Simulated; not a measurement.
Run report: Mo₃CS₆O, geometry relaxation (part 1 of 3)

System: Mo₃CS₆O (slab, 11 atoms in the cell).
Method: DFT PBEsol, scalar-relativistic, plane waves, PAW, no spin polarisation.

The structure derives from an entry of the Crystallography Open Database. The input holds or restrains some coordinates. Forces given for the steps count only the free coordinates. It belongs to a series of runs on one base structure; here: CO put at a hollow S-S-S site. Figures and captions count atoms from 1; the log counts them from 0 in places.

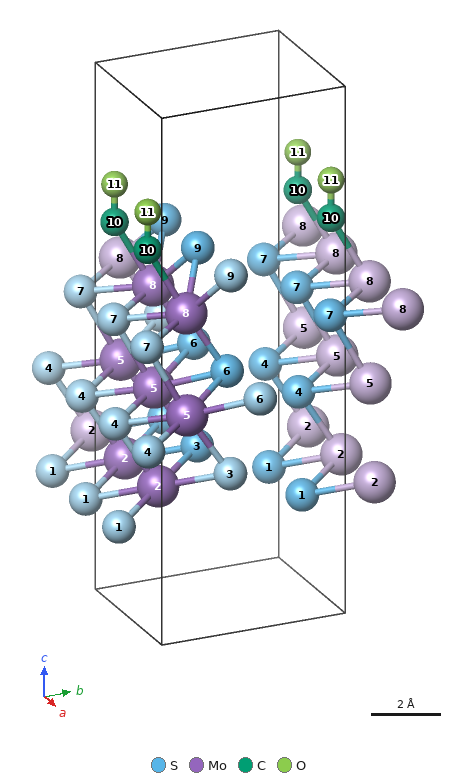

*The starting structure (ball-and-stick view of the 2 × 1 repeat of the cell, with the vacuum cut short, seen slightly off an axis; neighbours outside the cell are drawn fainter; atoms are numbered from 1 in the order of the input). An atom can appear more than once, as a periodic image.*

Results in brief

```csv
quantity,value
outcome,converged under the restraints of the input
electrons treated,88
free energy,−20812.3985 eV
"work function, top face",5.47 eV
"work function, bottom face",4.87 eV
Fermi energy,0.229 eV
gap on the k-point mesh,none (metallic)
final volume,514.69 Å³
work function (upper face),5.47 eV
"largest force (length of the vector) at the end, held atoms and coordinates included",3.843 eV/Å
hardware,"2 threads of Intel Xeon (Sapphire Rapids), 32 GiB of memory available, shared host"
wall time,5.5 min (CPU time 11 min)
peak memory,1.1 GiB
```

The program warns: the structure was made exactly symmetric; the k-point mesh lowers the symmetry that the run can use; the exchange-correlation potential is rough where the density is thin.

Input
```yaml
crystal:
  lattice:
    - [3.1204068985, 0.0, 0.0]
    - [-1.5602034493, 6.1523257996, 0.0]
    - [0.0, 0.0, 26.8097815148]
  atoms:
    - { symbol: S, position: [0.8927216588, 0.7854433176, 0.3170484621] }
    - { symbol: Mo, position: [0.5321553929, 0.0643107858, 0.341541802] }
    - { symbol: S, position: [0.171589127, 0.343178254, 0.3660351419] }
    - { symbol: S, position: [0.4248770517, 0.8497541034, 0.4167594451] }
    - { symbol: Mo, position: [0.0634282715, 0.1268428375, 0.4364735754] }
    - { symbol: S, position: [0.7047427959, 0.4094653803, 0.4653416907] }
    - { symbol: S, position: [0.9628664592, 0.9257403669, 0.5179226694] }
    - { symbol: Mo, position: [0.6028600912, 0.2057219729, 0.5348844644] }
    - { symbol: S, position: [0.1730159112, 0.3460377671, 0.5907283175] }
    - { symbol: C, position: [0.5063492445, 0.0127044338, 0.6108702198] }
    - { symbol: O, position: [0.5063492445, 0.0127044338, 0.6537650117] }
basis:
  ecutwfc: 420
kpoints:
  mp_grid: { grid: [10, 5, 1] }
hamiltonian:
  xc: pbesol
scf:
  occupations: { method: gaussian, width: 0.1 }
output:
  forces: true
  eigenvalues: true
  write_density: true
  write_potential: true
  elf: true
  volumetric_format: npy
relax:
  adjacent_minimum: "off"
  f_tol: 0.03
  max_steps: 70
  constraints: [{ sites: [0, 1, 2, 3] }]
efield:
  axis: 3
  dipole_correction: true
  ramp_width: 0.04
```

Launched with:
```bash
dft run input.yaml --threads 2 --pin off --max-ram 5120MiB --backend cpu --events-out ev --progress --plain --runs-dir out
```

The program's output
```
Warning: the atoms were moved onto the symmetric positions of the space group found under crystal.symmetry.tolerance 1.0e-5 (fractional; no operation is sought that the atoms, as they stand in a round, miss by more than twice it, and no atom is moved by as much as it), and the run uses the moved positions. Before a round's move an operation carried an atom to 6.11e-5 Å from where it should land, the largest such distance. Atom 5 (counting from 0) moved farthest, by 3.06e-5 Å; the longest move in fractions of the cell, of whichever atom, is 0.97 of the tolerance, in 1 round. To run the atoms as typed, lower crystal.symmetry.tolerance until the operations that they miss are no longer found, or set crystal.symmetry.detect: false (a key that needs symmetry detection or time reversal refuses this as the deck is read). The positions used, in the order of the run's atom list: position: [0.8927219698772727, 0.7854433176, 0.3170484621]; position: [0.5321557039772727, 0.0643107858, 0.341541802]; position: [0.17158943807727273, 0.343178254, 0.3660351419]; position: [0.4248773627772727, 0.8497541034, 0.4167594451]; position: [0.06342172982727272, 0.1268428375, 0.4364735754]; position: [0.7047330012272728, 0.4094653803, 0.4653416907]; position: [0.9628704945272727, 0.9257403669, 0.5179226694]; position: [0.6028612975272727, 0.2057219729, 0.5348844644]; position: [0.17301919462727272, 0.3460377671, 0.5907283175]; position: [0.5063525279772727, 0.0127044338, 0.6108702198]; position: [0.5063525279772727, 0.0127044338, 0.6537650117]; The lattice was moved too: crystal.lattice keeps the space group found at crystal.symmetry.tolerance 1.0e-5 only nearly: the operation that it misses by the most changes a squared length by the fraction 1.63e-11. The run uses the lattice that is a stretch of the typed one, with no rotation, onto the one that keeps every operation to a double's rounding (on a very oblique basis the stretch itself rounds by more); the deck's lattice vector that moved farthest moved by 2.58e-11 Å. To run the lattice as typed, set crystal.symmetry.detect: false, as for the atoms. crystal.lattice made exact, in Å and degrees: [[3.1204068985, 1.267976459812376e-11, 0.0], [-1.560203449275, 6.15232579959366, 0.0], [0.0, 0.0, 26.8097815148]]. Pasted over the deck's crystal.lattice, beside positions in fractional coordinates, it runs the same cell (given as lengths and angles, that cell in the form's own orientation, a rigid turn of the misfit's size from the one run here, for which a checkpoint.post_process_only pass over this run's state can be refused: where this run relaxes nothing, give such a pass this deck's own crystal.lattice, as typed; behind a relaxation, as crystal.lattice, the state's own cell, identity.cell in its checkpoint.json), and a matrix so pasted ends this notice, except on a very skew basis of the lattice, where the rounding of the pasted numbers themselves can read as a misfit: the cell is then moved again, and that move is told again. The lattice as run is in this notice's lattice.as_run_ang field (Run.prep()["deck_notices"] in Python, the deck_notice line of an events file, deck_notices of dft run --dry-run=json, or deck_notices in record.json in the deck's checkpoint.write directory).
Warning: crystal.symmetry: narrowed to the stabiliser of the k-point mesh — unitary ops 2 → 1; excluded 1 operation that carries a point of the 10×5×1 mesh (shift [0, 0, 0]) off the mesh (the run samples exactly the mesh kpoints.mp_grid names, as under crystal.symmetry.detect: false, and its converged state has the mesh's symmetry, not the crystal's; ε∞, the Born charges and the force constants of a linear response (`dielectric:` by the response, `phonons.method: dfpt`) are averaged over those of the crystal's operations that the state keeps within a tolerance, where `mesh_tensors`, `unaveraged_element` or `gamma_mean_max_change_ev_ang2` stands beside them; a row that `dielectric.field_direction` solves alone is averaged likewise, with nothing beside; a Γ-centred mesh of equal divisions is mapped onto itself by every operation and keeps the whole group, as does a half-shifted one under kpoints.further_shifts: images)
Engine: dft, x86_64-unknown-linux-gnu
Pseudopotentials: kind: paw
Pseudopotential: S, paw, valence charge 6, recommended cutoff 420 eV (normal), S.paw
Pseudopotential: Mo, paw, valence charge 14, recommended cutoff 420 eV (normal), Mo.paw
Pseudopotential: C, paw, valence charge 4, recommended cutoff 420 eV (normal), C.paw
Pseudopotential: O, paw, valence charge 6, recommended cutoff 420 eV (normal), O.paw
Functional definition: PBEsol
  exchange = pbesol_x
  correlation = pbesol_c
Crystal: 11 atoms, lattice volume = 514.688 Å³
Basis set: ecut = 420 eV, 10061 PW (Γ), exchange–correlation on 48×90×360 points (8 copies of the dense FFT grid, shifted against one another)
Bands: 55, of which v1, the nominal top of the filled ones, is band 44 counted from 1 (43 counted from 0)
Symmetry: 1 space group operations
k-points: 26 of 50 (time reversal used)
Non-local potential: S, projectors of the file, l = 0: 2, l = 1: 2, l = 2: 2
Non-local potential: Mo, projectors of the file, l = 0: 3, l = 1: 2, l = 2: 2, l = 3: 1
Non-local potential: C, projectors of the file, l = 0: 2, l = 1: 2, l = 2: 1
Non-local potential: O, projectors of the file, l = 0: 2, l = 1: 2, l = 2: 1
PAW form: soft (Blöchl's): semilocal exchange-correlation on the pseudo side does not see the compensation charge
PAW frozen core: S, regenerated for the run's functional, and the local potential with it (the file was generated under x = pbe(κ = 0.804, μ = 0.2195149727645171), c = pbe(β = 0.06672455060314922))
PAW frozen core: Mo, regenerated for the run's functional, and the local potential with it (the file was generated under x = pbe(κ = 0.804, μ = 0.2195149727645171), c = pbe(β = 0.06672455060314922))
PAW frozen core: C, regenerated for the run's functional, and the local potential with it (the file was generated under x = pbe(κ = 0.804, μ = 0.2195149727645171), c = pbe(β = 0.06672455060314922))
PAW frozen core: O, regenerated for the run's functional, and the local potential with it (the file was generated under x = pbe(κ = 0.804, μ = 0.2195149727645171), c = pbe(β = 0.06672455060314922))
PAW one-centre angular grid: S, 110 points (default); XC on 64 Gauss nodes
PAW one-centre angular grid: Mo, 590 points (default); XC on 64 Gauss nodes
PAW one-centre angular grid: C, 110 points (default); XC on 64 Gauss nodes
PAW one-centre angular grid: O, 110 points (default); XC on 64 Gauss nodes
Initial density: superposition of atomic densities (neutral atoms: chi_scale 0, normalization atom), corrected by the library's trained network
Initial wavefunctions: pseudopotential atomic-orbital guess
Functional: x = pbesol(κ = 0.804, μ = 0.12345679012345678), c = pbesol(β = 0.046)
SCF iter   1: F=—  HF=-20811.812539 eV  |F-HF|=—  |Δ(HF+E_count)|=         —  Δρ=6.98e-3  dr2=4.76e-1  ethr=1.77e-3  p=-0.128 e·Å  D=-4.49e-2 V/Å  ΔV_dip=1.20 eV  dr2_dipole=1.45e-2  V_vac-E_F(+/−)=5.76/4.55 eV  ⟨swp⟩=7.6  Hψ=6615  notcnv=0
efield: sawtooth ramp at fractional position 0.9654 (placed from the atoms, in the widest stretch of the axis that holds none; the zero of the levels goes with the place), width 0.0400; the density the first Hamiltonian is built on has a dipole p = -0.128 e·Å; the dipole correction subtracts the counter field D = -4.49e-2 V/Å, which shifts the + side's vacuum level by +1.20 eV against the − side's; the planar-averaged density in the ramp window peaks in size at 1.8e-6 e/Å³
preconditioner: auto → LDOS  [metal: Δε(μ)=0.009 eV  Ē_g=7.570 eV  σ=0.100 eV  W_gap=0.05  n_scr=46 (ndim 8)  ℏωp=12.9 eV  f_vac=0.595  D(μ)=4.55/eV (n_scr^D=24)  β→1.0]
SCF iter   2: F=—  HF=-20811.820326 eV  |F-HF|=—  |Δ(HF+E_count)|=   7.79e-3  Δρ=7.45e-3  dr2=4.39e-1  ethr=5.41e-4  p=-0.018 e·Å  D=-6.19e-3 V/Å  ΔV_dip=0.17 eV  dr2_dipole=8.05e-5  V_vac-E_F(+/−)=5.26/5.10 eV  ⟨swp⟩=2.2  Hψ=2719  notcnv=0  defer=70
SCF iter   3: F=—  HF=-20811.756671 eV  |F-HF|=—  |Δ(HF+E_count)|=   6.37e-2  Δρ=2.38e-3  dr2=4.58e-2  ethr=4.98e-4  p=-0.060 e·Å  D=-2.10e-2 V/Å  ΔV_dip=0.56 eV  dr2_dipole=7.33e-4  V_vac-E_F(+/−)=5.50/4.94 eV  ⟨swp⟩=2.0  Hψ=2408  notcnv=0  defer=70
SCF iter   4: F=—  HF=-20811.751604 eV  |F-HF|=—  |Δ(HF+E_count)|=   5.07e-3  Δρ=6.27e-4  dr2=5.32e-3  ethr=5.20e-5  p=-0.049 e·Å  D=-1.71e-2 V/Å  ΔV_dip=0.46 eV  dr2_dipole=8.57e-4  V_vac-E_F(+/−)=5.40/4.94 eV  ⟨swp⟩=2.0  Hψ=1975  notcnv=0  defer=57
SCF iter   5: F=—  HF=-20811.751382 eV  |F-HF|=—  |Δ(HF+E_count)|=   2.22e-4  Δρ=2.24e-4  dr2=4.68e-4  ethr=6.04e-6  p=-0.047 e·Å  D=-1.67e-2 V/Å  ΔV_dip=0.45 eV  dr2_dipole=1.95e-5  V_vac-E_F(+/−)=5.41/4.96 eV  ⟨swp⟩=2.0  Hψ=1997  notcnv=0  defer=57
SCF iter   6: F=—  HF=-20811.751404 eV  |F-HF|=—  |Δ(HF+E_count)|=   2.23e-5  Δρ=6.97e-5  dr2=5.74e-5  ethr=5.31e-7  p=-0.046 e·Å  D=-1.63e-2 V/Å  ΔV_dip=0.44 eV  dr2_dipole=7.66e-6  V_vac-E_F(+/−)=5.41/4.97 eV  ⟨swp⟩=2.0  Hψ=2029  notcnv=0  defer=57
SCF iter   7: F=-20811.751422 eV  HF=-20811.751422 eV  |F-HF|=7.34e-7  |Δ(HF+E_count)|=   1.74e-5  Δρ=2.20e-5  dr2=4.29e-6  ethr=2.56e-8  p=-0.047 e·Å  D=-1.64e-2 V/Å  ΔV_dip=0.44 eV  dr2_dipole=1.63e-7  V_vac-E_F(+/−)=5.41/4.97 eV  ⟨swp⟩=19.9  Hψ=14336  notcnv=0
SCF 1 converged in 7 iterations: F = -20811.751422 eV  dr2 = 4.29e-6
  greatest PAW one-centre occupation: 0.999 electrons in one spin orbital (limit 2), on the Mo atom at site 7 (counted from 0), in its partial waves of l = 0
relax step   1: F+E_penalty+E_count = -20811.75142226 eV  Δ(F+E_penalty+E_count) = +0.000e0 eV  max|allowed force component| = 1.579e0 eV/Å  Δτ_max = 0.0000 Å  (7 SCF iters, dr2 threshold 2.25e-5 eV, accepted)
Initial density: handed on by an earlier stage of this run
Initial wavefunctions: those handed on with the density
iter 1 solved again at ethr=3.54e-4 eV; its pass at ethr=3.10e-3 eV (dr2=3.12e-1 eV) is discarded
SCF iter   1: F=—  HF=-20812.162028 eV  |F-HF|=—  |Δ(HF+E_count)|=         —  Δρ=9.91e-3  dr2=3.10e-1  ethr=3.54e-4  p=-0.047 e·Å  D=-1.64e-2 V/Å  ΔV_dip=0.44 eV  dr2_dipole=1.12e-2  V_vac-E_F(+/−)=5.36/4.92 eV  ⟨swp⟩=1.0  Hψ=5958  notcnv=0  defer=83
efield: sawtooth ramp at fractional position 0.9654 (handed on by an earlier solve), width 0.0400; the density the first Hamiltonian is built on has a dipole p = -0.047 e·Å; the dipole correction subtracts the counter field D = -1.64e-2 V/Å, which shifts the + side's vacuum level by +0.44 eV against the − side's; the planar-averaged density in the ramp window peaks in size at 4.4e-7 e/Å³
preconditioner: auto → LDOS  [metal: Δε(μ)=0.021 eV  Ē_g=7.537 eV  σ=0.100 eV  W_gap=0.12  n_scr=46 (ndim 8)  ℏωp=12.9 eV  f_vac=0.594  D(μ)=3.80/eV (n_scr^D=18)  β→1.0]
SCF iter   2: F=—  HF=-20812.149597 eV  |F-HF|=—  |Δ(HF+E_count)|=   1.24e-2  Δρ=6.06e-3  dr2=2.59e-1  ethr=3.53e-4  p=-0.057 e·Å  D=-1.99e-2 V/Å  ΔV_dip=0.53 eV  dr2_dipole=5.65e-4  V_vac-E_F(+/−)=5.48/4.95 eV  ⟨swp⟩=3.0  Hψ=3246  notcnv=0  defer=83
SCF iter   3: F=—  HF=-20812.105454 eV  |F-HF|=—  |Δ(HF+E_count)|=   4.41e-2  Δρ=3.82e-3  dr2=8.81e-2  ethr=2.94e-4  p=-0.034 e·Å  D=-1.19e-2 V/Å  ΔV_dip=0.32 eV  dr2_dipole=3.94e-4  V_vac-E_F(+/−)=5.25/4.94 eV  ⟨swp⟩=2.2  Hψ=2677  notcnv=0  defer=80
SCF iter   4: F=—  HF=-20812.089538 eV  |F-HF|=—  |Δ(HF+E_count)|=   1.59e-2  Δρ=5.83e-4  dr2=3.37e-3  ethr=1.00e-4  p=-0.043 e·Å  D=-1.52e-2 V/Å  ΔV_dip=0.41 eV  dr2_dipole=3.44e-5  V_vac-E_F(+/−)=5.34/4.94 eV  ⟨swp⟩=2.0  Hψ=2052  notcnv=0  defer=83
SCF iter   5: F=—  HF=-20812.088909 eV  |F-HF|=—  |Δ(HF+E_count)|=   6.29e-4  Δρ=1.71e-4  dr2=2.19e-4  ethr=3.83e-6  p=-0.043 e·Å  D=-1.50e-2 V/Å  ΔV_dip=0.40 eV  dr2_dipole=5.26e-6  V_vac-E_F(+/−)=5.34/4.94 eV  ⟨swp⟩=2.0  Hψ=2194  notcnv=0  defer=83
SCF iter   6: F=-20812.088897 eV  HF=-20812.088900 eV  |F-HF|=2.90e-6  |Δ(HF+E_count)|=   8.80e-6  Δρ=4.16e-5  dr2=1.15e-5  ethr=1.14e-7  p=-0.043 e·Å  D=-1.52e-2 V/Å  ΔV_dip=0.41 eV  dr2_dipole=1.74e-6  V_vac-E_F(+/−)=5.35/4.94 eV  ⟨swp⟩=20.8  Hψ=15609  notcnv=0
SCF 2 converged in 6 iterations: F = -20812.088897 eV  dr2 = 1.15e-5
[... from here on the iterations of each SCF are left out, up to the last one ...]
```
